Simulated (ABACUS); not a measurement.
# Si: geometry relaxation (part 2 of 2)

The same run, continued: Si (Fd-3m, 2 atoms in the cell); Kohn-Sham DFT of a periodic cell, PBE, PseudoDojo NC SR 0.4.1 PBE standard, no spin polarisation (ABACUS 3.10.1); cutoff 489.81 eV, 6×6×6 k-mesh, fermi-dirac of 0.05 eV. The structure derives from a Materials Project entry. It belongs to a series of runs on one base structure; here: pressure_kbar = 0.

Geometry of the input (Å; fractional positions):
```
0.0000  2.7219  2.7219
2.7219  0.0000  2.7219
2.7219  2.7219  0.0000
Si 0.0000  0.0000  0.0000
Si 0.2500  0.2500  0.2500
```

What the program printed, continued:
```
 SETUP PLANE WAVES FOR WAVE FUNCTIONS
     energy cutoff for wavefunc (unit:Ry) = 36
              fft grid for wave functions = [ 27, 27, 27 ]
                    number of plane waves = 1243
                         number of sticks = 151

 PARALLEL PW FOR WAVE FUNCTIONS
     PROC   COLUMNS(POT)             PW
        1            151           1243
 --------------- sum -------------------
        1            151           1243

 SETUP NONLOCAL PSEUDOPOTENTIALS IN PLANE WAVE BASIS
 Si non-local projectors:
 projector 1 L=0
 projector 2 L=0
 projector 3 L=1
 projector 4 L=1
 projector 5 L=2
 projector 6 L=2
      TOTAL NUMBER OF NONLOCAL PROJECTORS = 36

 Init Non-Local PseudoPotential table :
 Init Non-Local-Pseudopotential done.

                                     npwx = 996

 Make real space PAO into reciprocal space.
       max mesh points in Pseudopotential = 701
     dq(describe PAO in reciprocal space) = 0.01
                                    max q = 1208

 number of pseudo atomic orbitals for Si is 2
WARNING: norm of atomic wavefunction # 1 of atomic type Si is 0.999875, renormalized
WARNING: norm of atomic wavefunction # 2 of atomic type Si is 0.996128, renormalized

 -------------------------------------------
 STEP OF RELAXATION : 1
 -------------------------------------------
                                 init_chg = atomic

 PW ALGORITHM --------------- ION=   1  ELEC=   1--------------------------------
 Notice: Threshold on eigenvalues was too large.
 hsover_error=0.08 > DRHO=0.0569806
 Origin diag ethr = 0.01
 New diag ethr = 0.000712258

 Density error is 0.0554035384722
                          Error Threshold = 0.000712257806074
----------------------------------------------------------
     Energy           Rydberg                 eV
----------------------------------------------------------
 E_KohnSham     -16.9223331856       -230.2401547793
 E_Harris       -16.7127424592       -227.3885266521
 E_Fermi        0.4487086930         6.1049949673
----------------------------------------------------------

 PW ALGORITHM --------------- ION=   1  ELEC=   2--------------------------------

 Density error is 0.00481009130457
                          Error Threshold = 0.000692544230903
----------------------------------------------------------
     Energy           Rydberg                 eV
----------------------------------------------------------
 E_KohnSham     -16.9229603468       -230.2486877443
 E_Harris       -16.8580648257       -229.3657388823
 E_Fermi        0.4677359724         6.3638743841
----------------------------------------------------------

 PW ALGORITHM --------------- ION=   1  ELEC=   3--------------------------------

 Density error is 3.33495961995e-05
                          Error Threshold = 6.01261413071e-05
----------------------------------------------------------
     Energy           Rydberg                 eV
----------------------------------------------------------
 E_KohnSham     -16.9232664271       -230.2528521813
 E_Harris       -16.9227404354       -230.2456956968
 E_Fermi        0.4765257599         6.4834655781
----------------------------------------------------------

 PW ALGORITHM --------------- ION=   1  ELEC=   4--------------------------------

 Density error is 3.62552613617e-07
                          Error Threshold = 4.16869952494e-07
----------------------------------------------------------
     Energy           Rydberg                 eV
----------------------------------------------------------
 E_KohnSham     -16.9232801328       -230.2530386561
 E_Harris       -16.9228279921       -230.2468869670
 E_Fermi        0.4769369255         6.4890597735
----------------------------------------------------------

 PW ALGORITHM --------------- ION=   1  ELEC=   5--------------------------------

 Density error is 3.20148907039e-08
                          Error Threshold = 4.53190767021e-09
----------------------------------------------------------
     Energy           Rydberg                 eV
----------------------------------------------------------
 E_KohnSham     -16.9232803037       -230.2530409811
 E_Harris       -16.9231641373       -230.2514604566
 E_Fermi        0.4770205769         6.4901979096
----------------------------------------------------------

 PW ALGORITHM --------------- ION=   1  ELEC=   6--------------------------------

 Density error is 2.11759129672e-10
                          Error Threshold = 4.00186133799e-10
----------------------------------------------------------
     Energy           Rydberg                 eV
----------------------------------------------------------
 E_KohnSham     -16.9232803147       -230.2530411312
 E_KS(sigma->0) -16.9232791246       -230.2530249385
 E_Harris       -16.9232773694       -230.2530010582
 E_band         0.6570206207         8.9392241451
 E_one_elec     4.9051119360         66.7374716576
 E_Hartree      1.1059963882         15.0478528470
 E_xc           -6.1777271990        -84.0522905955
 E_Ewald        -16.7566590597       -227.9860426549
 E_entropy(-TS) -0.0000023803        -0.0000323855
 E_descf        0.0000000000         0.0000000000
 E_exx          0.0000000000         0.0000000000
 E_Fermi        0.4770534248         6.4906448277
----------------------------------------------------------

 charge density convergence is achieved
 final etot is -230.25304113 eV
 EFERMI = 6.4906448277 eV

 STATE ENERGY(eV) AND OCCUPATIONS    NSPIN == 1
[... levels at 4 further k points ...]

------------------------------------------------------------------------------------------
 TOTAL-FORCE (eV/Angstrom)
------------------------------------------------------------------------------------------
                       Si1         0.0000000000         0.0000000000         0.0000000000
                       Si2         0.0000000000         0.0000000000         0.0000000000
------------------------------------------------------------------------------------------

----------------------------------------------------------------
 TOTAL-STRESS (KBAR)
----------------------------------------------------------------
        13.1250503775        -0.0000000000        -0.0000000000
         0.0000000000        13.1250503775        -0.0000000000
         0.0000000000        -0.0000000000        13.1250503775
----------------------------------------------------------------
 TOTAL-PRESSURE: 13.125050 KBAR

 Largest gradient in force is 0.000000 eV/A.
 Threshold is 0.005000 eV/A.

 Largest gradient in stress is 13.125050 kbar.
 Threshold is 1.000000 kbar.

 Relaxation is not converged yet!
DIRECT COORDINATES
    atom                   x                   y                   z     mag                  vx                  vy                  vz
taud_Si1            0.0000000000        0.0000000000        0.0000000000  0.0000        0.0000000000        0.0000000000        0.0000000000
taud_Si2            0.2500000000        0.2500000000        0.2500000000  0.0000        0.0000000000        0.0000000000        0.0000000000

                          Volume (Bohr^3) = 278.956630
                             Volume (A^3) = 41.337058

 Lattice vectors: (Cartesian coordinate: in unit of a_0)
            -0.000000           +2.744332           +2.744332
            +2.744332           +0.000000           +2.744332
            +2.744332           +2.744332           +0.000000
 Reciprocal vectors: (Cartesian coordinate: in unit of 2 pi/a_0)
            -0.182194           +0.182194           +0.182194
            +0.182194           -0.182194           +0.182194
            +0.182194           +0.182194           -0.182194

 -------------------------------------------
 STEP OF RELAXATION : 2
 -------------------------------------------

[... set-up of the moved cell ...]

 PW ALGORITHM --------------- ION=   2  ELEC=   1--------------------------------
 Notice: Threshold on eigenvalues was too large.
 hsover_error=0.080000 > DRHO=0.000033
 Origin diag ethr = 0.010000
 New diag ethr = 0.000000

 Density error is 0.000018043343
                          Error Threshold = 0.000000410364
----------------------------------------------------------
     Energy           Rydberg                 eV
----------------------------------------------------------
 E_KohnSham     -16.9233632147       -230.2541690437
 E_Harris       -16.9279046892       -230.3159589738
 E_Fermi        0.4606753571         6.2678097853
----------------------------------------------------------

[... 2 further cycles ...]
 PW ALGORITHM --------------- ION=   2  ELEC=   4--------------------------------

 Density error is 0.000000004613
                          Error Threshold = 0.000000000442
----------------------------------------------------------
     Energy           Rydberg                 eV
----------------------------------------------------------
 E_KohnSham     -16.9233644744       -230.2541861821
 E_KS(sigma->0) -16.9233636440       -230.2541748850
 E_Harris       -16.9234387587       -230.2551968725
 E_band         0.5491377149         7.4714019095
 E_one_elec     4.7188592087         64.2033732974
 E_Hartree      1.1276474258         15.3424303257
 E_xc           -6.1504781335        -83.6815480405
 E_Ewald        -16.6193913146       -226.1184191705
 E_entropy(-TS) -0.0000016606        -0.0000225941
 E_descf        0.0000000000         0.0000000000
 E_exx          0.0000000000         0.0000000000
 E_Fermi        0.4598928821         6.2571636660
----------------------------------------------------------

 charge density convergence is achieved
 final etot is -230.25418618206 eV
 EFERMI = 6.25716366604 eV

 STATE ENERGY(eV) AND OCCUPATIONS    NSPIN == 1
[... levels at 4 further k points ...]

------------------------------------------------------------------------------------------
 TOTAL-FORCE (eV/Angstrom)
------------------------------------------------------------------------------------------
                       Si1         0.0000000000         0.0000000000         0.0000000000
                       Si2         0.0000000000         0.0000000000         0.0000000000
------------------------------------------------------------------------------------------

----------------------------------------------------------------
 TOTAL-STRESS (KBAR)
----------------------------------------------------------------
        -9.0265369723         0.0000000000        -0.0000000000
         0.0000000000        -9.0265369723        -0.0000000000
         0.0000000000        -0.0000000000        -9.0265369723
----------------------------------------------------------------
 TOTAL-PRESSURE: -9.026537 KBAR

 Largest gradient in force is 0.000000 eV/A.
 Threshold is 0.005000 eV/A.

 Largest gradient in stress is 9.026537 kbar.
 Threshold is 1.000000 kbar.

 Relaxation is not converged yet!
DIRECT COORDINATES
    atom                   x                   y                   z     mag                  vx                  vy                  vz
taud_Si1            0.0000000000        0.0000000000        0.0000000000  0.0000        0.0000000000        0.0000000000        0.0000000000
taud_Si2            0.2500000000        0.2500000000        0.2500000000  0.0000        0.0000000000        0.0000000000        0.0000000000

                          Volume (Bohr^3) = 276.086979
                             Volume (A^3) = 40.911820

 Lattice vectors: (Cartesian coordinate: in unit of a_0)
            -0.000000           +2.734889           +2.734889
            +2.734889           +0.000000           +2.734889
            +2.734889           +2.734889           -0.000000
 Reciprocal vectors: (Cartesian coordinate: in unit of 2 pi/a_0)
            -0.182823           +0.182823           +0.182823
            +0.182823           -0.182823           +0.182823
            +0.182823           +0.182823           -0.182823

 -------------------------------------------
 STEP OF RELAXATION : 3
 -------------------------------------------

[... set-up of the moved cell ...]

 PW ALGORITHM --------------- ION=   3  ELEC=   1--------------------------------
 Notice: Threshold on eigenvalues was too large.
 hsover_error=0.080000 > DRHO=0.000044
 Origin diag ethr = 0.010000
 New diag ethr = 0.000001

 Density error is 0.000037627399
                          Error Threshold = 0.000000549245
----------------------------------------------------------
     Energy           Rydberg                 eV
----------------------------------------------------------
 E_KohnSham     -16.9234506475       -230.2553586281
 E_Harris       -16.9169608897       -230.1670609435
 E_Fermi        0.4659231444         6.3392095943
----------------------------------------------------------

[... 2 further cycles ...]
 PW ALGORITHM --------------- ION=   3  ELEC=   4--------------------------------

 Density error is 0.000000005291
                          Error Threshold = 0.000000000860
----------------------------------------------------------
     Energy           Rydberg                 eV
----------------------------------------------------------
 E_KohnSham     -16.9234532271       -230.2553937245
 E_KS(sigma->0) -16.9234522657       -230.2553806448
 E_Harris       -16.9233754112       -230.2543349850
 E_band         0.5939270487         8.0807920590
 E_one_elec     4.7965869977         65.2609141218
 E_Hartree      1.1186041166         15.2193897916
 E_xc           -6.1618687511        -83.8365253428
 E_Ewald        -16.6767736676       -226.8991461356
 E_entropy(-TS) -0.0000019227        -0.0000261595
 E_descf        0.0000000000         0.0000000000
 E_exx          0.0000000000         0.0000000000
 E_Fermi        0.4670305977         6.3542772691
----------------------------------------------------------

 charge density convergence is achieved
 final etot is -230.25539372454 eV
 EFERMI = 6.35427726907 eV

 STATE ENERGY(eV) AND OCCUPATIONS    NSPIN == 1
 1/4 kpoint (Cartesian) = 0.00000 0.00000 0.00000 (965 pws)
       1      -5.804659       0.009259
       2       6.013962       0.009249
       3       6.013962       0.009249
       4       6.013962       0.009249
       5       8.558112       0.000000
       6       8.558112       0.000000
       7       8.558112       0.000000
       8       9.111322       0.000000

 2/4 kpoint (Cartesian) = 0.03047 0.03047 0.03047 (980 pws)
       1      -5.450325       0.074074
       2       3.644224       0.074074
       3       5.571109       0.074074
       4       5.571109       0.074074
       5       8.283136       0.000000
       6       9.194916       0.000000
       7       9.194916       0.000000
       8      11.268643       0.000000

 3/4 kpoint (Cartesian) = 0.06094 0.06094 0.06094 (996 pws)
       1      -4.455850       0.074074
       2       0.737483       0.074074
       3       5.027759       0.074074
       4       5.027759       0.074074
       5       7.690875       0.000000
       6       9.509111       0.000000
       7       9.509111       0.000000
       8      13.785570       0.000000

 4/4 kpoint (Cartesian) = 0.09141 0.09141 0.09141 (978 pws)
       1      -3.528152       0.037037
       2      -0.860957       0.037037
       3       4.831369       0.037037
       4       4.831369       0.037037
       5       7.465313       0.000000
       6       9.356815       0.000000
       7       9.356815       0.000000
       8      13.714274       0.000000

------------------------------------------------------------------------------------------
 TOTAL-FORCE (eV/Angstrom)
------------------------------------------------------------------------------------------
                       Si1         0.0000000000         0.0000000000         0.0000000000
                       Si2         0.0000000000         0.0000000000         0.0000000000
------------------------------------------------------------------------------------------

----------------------------------------------------------------
 TOTAL-STRESS (KBAR)
----------------------------------------------------------------
         0.0102562545         0.0000000000        -0.0000000000
         0.0000000000         0.0102562545        -0.0000000000
         0.0000000000        -0.0000000000         0.0102562545
----------------------------------------------------------------
 TOTAL-PRESSURE: 0.010256 KBAR

 Largest gradient in force is 0.000000 eV/A.
 Threshold is 0.005000 eV/A.

 Largest gradient in stress is 0.010256 kbar.
 Threshold is 1.000000 kbar.

 Relaxation is converged!

 --------------------------------------------
 !FINAL_ETOT_IS -230.2553937245399709 eV
 --------------------------------------------
```

Trajectory as extended XYZ (Å, eV, eV/Å), 3 frames, from step=0 to step=2:
```
2
Lattice="0.0000 2.7219 2.7219 2.7219 0.0000 2.7219 2.7219 2.7219 0.0000" Properties=species:S:1:pos:R:3:forces:R:3 step=0 energy=-230.25304 pressure_GPa=1.31
Si    0.0000    0.0000    0.0000    0.0000   0.0000   0.0000
Si    1.3609    1.3609    1.3609    0.0000   0.0000   0.0000
2
Lattice="-0.0000 2.7443 2.7443 2.7443 0.0000 2.7443 2.7443 2.7443 0.0000" Properties=species:S:1:pos:R:3:forces:R:3 step=1 energy=-230.25419 pressure_GPa=-0.90
Si    0.0000    0.0000    0.0000    0.0000   0.0000   0.0000
Si    1.3722    1.3722    1.3722    0.0000   0.0000   0.0000
2
Lattice="-0.0000 2.7349 2.7349 2.7349 0.0000 2.7349 2.7349 2.7349 -0.0000" Properties=species:S:1:pos:R:3:forces:R:3 step=2 energy=-230.25539 pressure_GPa=0.00
Si    0.0000    0.0000    0.0000    0.0000   0.0000   0.0000
Si    1.3674    1.3674    1.3674    0.0000   0.0000   0.0000
```

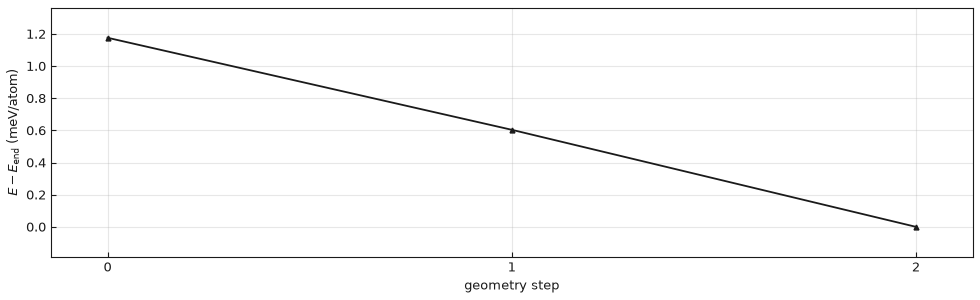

Figure 1. Progress of the relaxation, step by step (steps are counted from 0). No atom moves by more than 0.005 Å relative to the cell. Cell: a = b = c 5.444 → 5.470 Å (+0.5 %). Volume +1.4 %. Distances before and after: Si1–Si2 2.357 → 2.368 Å. The space group stays Fd-3m (No. 227). After 2 geometry steps the energy has fallen by 1.2 meV per atom. All forces vanish by symmetry, so only the cell relaxes. Pressure: 1.31 GPa at the start and 0.00 GPa at the end. (Atoms are counted from 1 in the order of the input.)

Results in brief:

- outcome: converged
- space group (tolerance 0.01 Å): Fd-3m (227)
- electrons treated: 8
- free energy: −230.2554 eV
- Fermi energy: 6.354 eV
- gap on the k-point mesh: 0.75 eV
- pressure: 0.00 GPa
- final volume: 40.91 Å³
- largest force (length of the vector) at the end: under 0.001 eV/Å
- final cell: a = 3.868 Å, b = 3.868 Å, c = 3.868 Å, α = 60.00°, β = 60.00°, γ = 60.00°

Hardware: 4 MPI ranks of AMD EPYC 7571. The host was shared with other jobs.
